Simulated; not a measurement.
Here is a crystal structure:

```
Al N
1.0
     3.93800    0.00000    0.00000
     0.00000    3.93800    0.00000
     0.00000    0.00000    3.93800
Al N
4 4
Direct
  0.00000 0.00000 0.00000
  0.00000 0.50000 0.50000
  0.50000 0.00000 0.50000
  0.50000 0.50000 0.00000
  0.50000 0.00000 0.00000
  0.50000 0.50000 0.50000
  0.00000 0.00000 0.50000
  0.00000 0.50000 0.00000
```

Summarise the structure in words.

Answer. Its composition is AlN. Symmetry: Fm-3m (No. 225), face-centred cubic lattice. The prototype is rock salt (NaCl type). Counting shared atoms by their share gives 4 Al, 4 N, or 8 atoms. Al is surrounded by six N in an octahedral arrangement at 1.97 Å. N sits among six Al in an octahedral arrangement at 1.97 Å. The bonds build a three-dimensional framework.

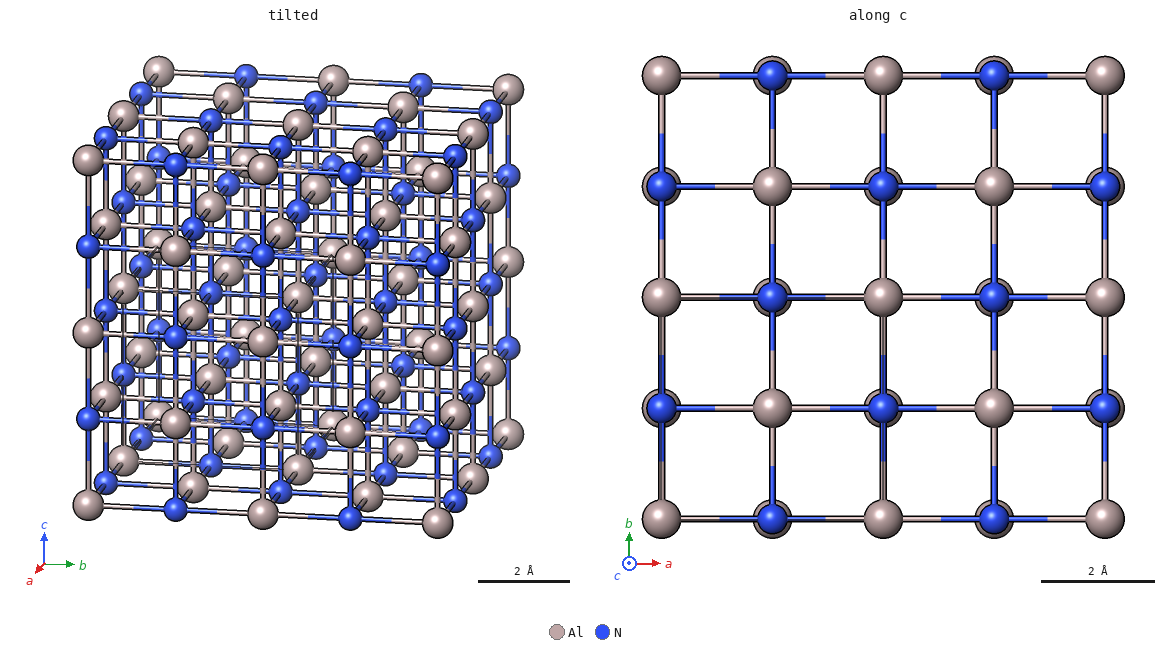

We look at a ball-and-stick model of the crystal slightly off an axis and along the c axis. A block of 2×2×2 cells is shown, with one conventional unit cell in solid outline.

The structure comes from an entry, possibly a prediction, of the Crystallography Open Database. The atoms were relaxed in a fixed cell with the program, DFT, PBE, plane-wave PAW, scalar-relativistic.

At this level of theory the cell isn't at rest (compressed, at 30 GPa), so its distances can differ from those at equilibrium, the more so the softer the solid.

Run time: the run behind this (2 atoms in its input) took 1.9 s on one thread of Intel Xeon Platinum 8488C (Sapphire Rapids). Launch command: `dft run input.yaml --threads 1 --pin off --max-ram 2560MiB --backend cpu --events-out ev --progress --plain --runs-dir out`. The host was shared, so the time is rough. The program was a development build.
